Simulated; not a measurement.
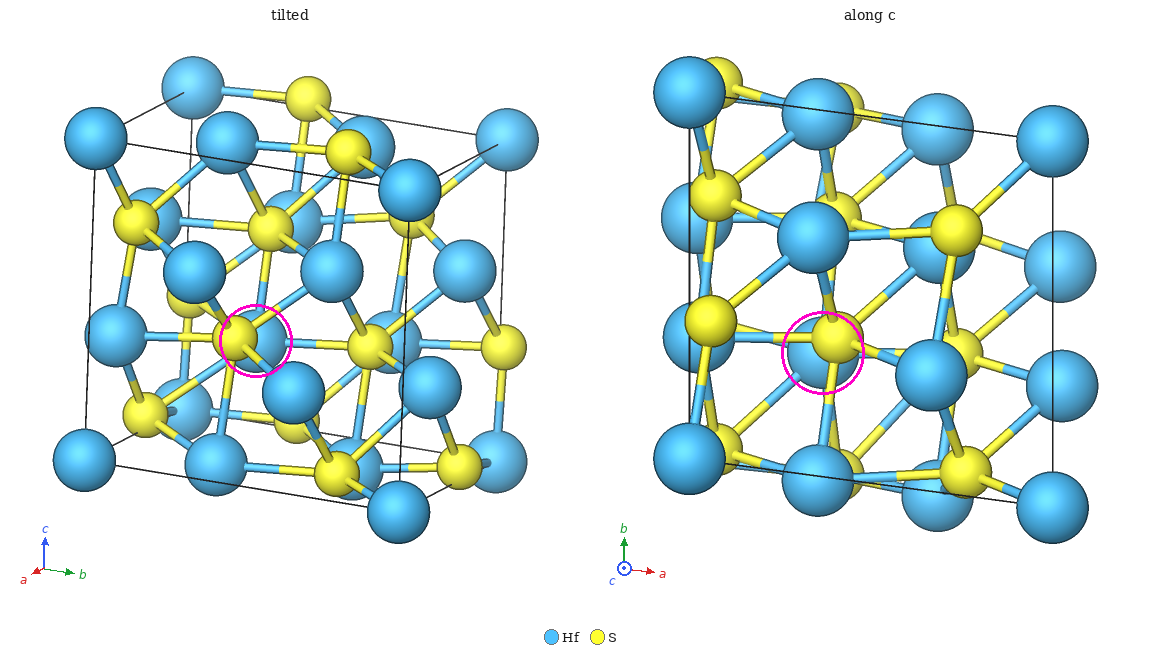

View slightly off an axis and along the c axis, drawn as a ball-and-stick model. The wireframe shows the unit cell.

Unit-cell dimensions: a = 6.853 Å, b = 6.853 Å, c = 6.853 Å, α = 96.76°, β = 96.76°, γ = 96.76°.

The composition is HfS.

### What is S bonded to?

Each S has six Hf in a distorted trigonal prismatic arrangement at about 2.4 to 2.8 Å.

### Describe the bonded network.

The bonds build a three-dimensional framework.

### Name the symmetric structure of which this is a distorted version.

It is a distorted form of a primitive hexagonal structure, space group P-6m2 (No. 187) within 0.45 Å: tungsten carbide (WC) type.

The structure was taken from a structure listed in the Materials Project. The cell is a frame of a molecular-dynamics run on it. An electronic-structure calculation with the program was run on it.

At this level of theory the cell isn't at rest (forces up to 2.9 eV/Å), so its distances can differ from those at equilibrium, the more so the softer the solid.
